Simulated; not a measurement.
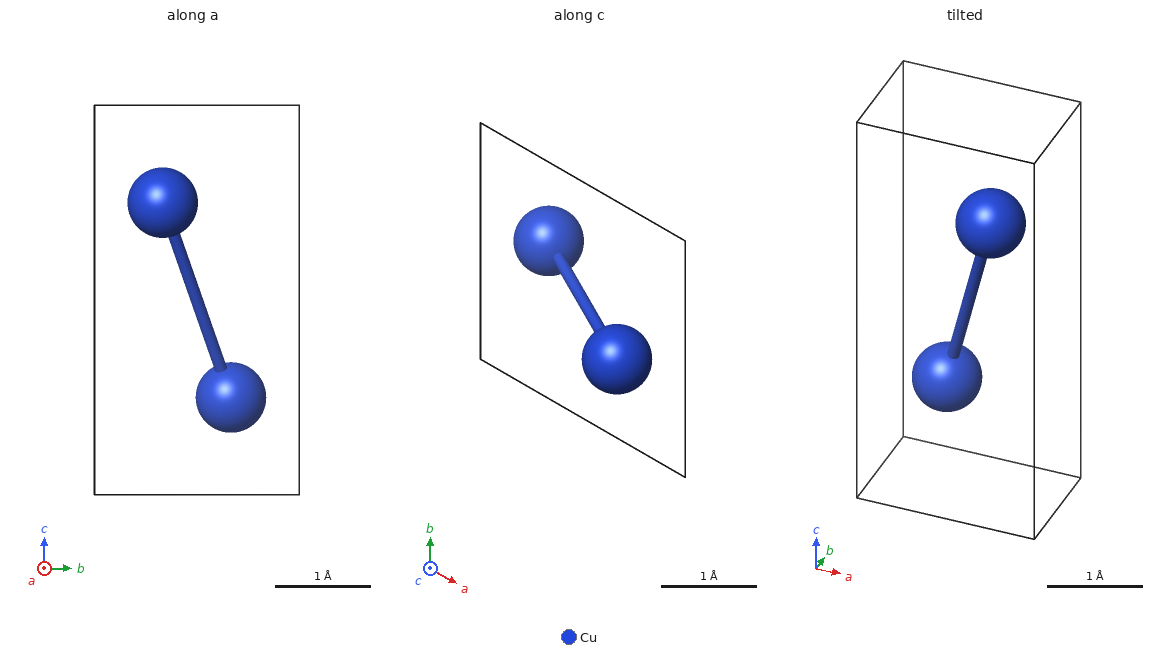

This ball-and-stick model is shown along the a axis, along the c axis and slightly off an axis. The wireframe shows the conventional unit cell.

Unit-cell dimensions: a = 2.489 Å, b = 2.489 Å, c = 4.101 Å, α = 90.00°, β = 90.00°, γ = 120.00°.

Q: Count the atoms in the cell.

A: 2 (copper), counting shared atoms by their share.

Q: What space-group symmetry does the structure have?

A: P6_3/mmc (No. 194), with Cu on 2c.

Q: To which structure type does it belong?

A: Hexagonal close-packed (Mg type).

Q: How far does the bonding extend?

A: The bonds build a three-dimensional framework.

The initial geometry was a structure listed in the Materials Project. The cell was then strained or its atoms displaced on purpose. It was the input of a calculation with the program.

At this level of theory the cell isn't at rest (compressed, at 15 GPa), so its distances can differ from those at equilibrium, the more so the softer the solid.

Timing: the PBE single point behind this (2 atoms in its input) took 14 s of wall time on one thread (processor not recorded). The command was `dft run input.yaml --threads 1 --pin off --max-ram 1331MiB --backend cpu --events-out ev --progress --plain --runs-dir out`. The program was a development build.
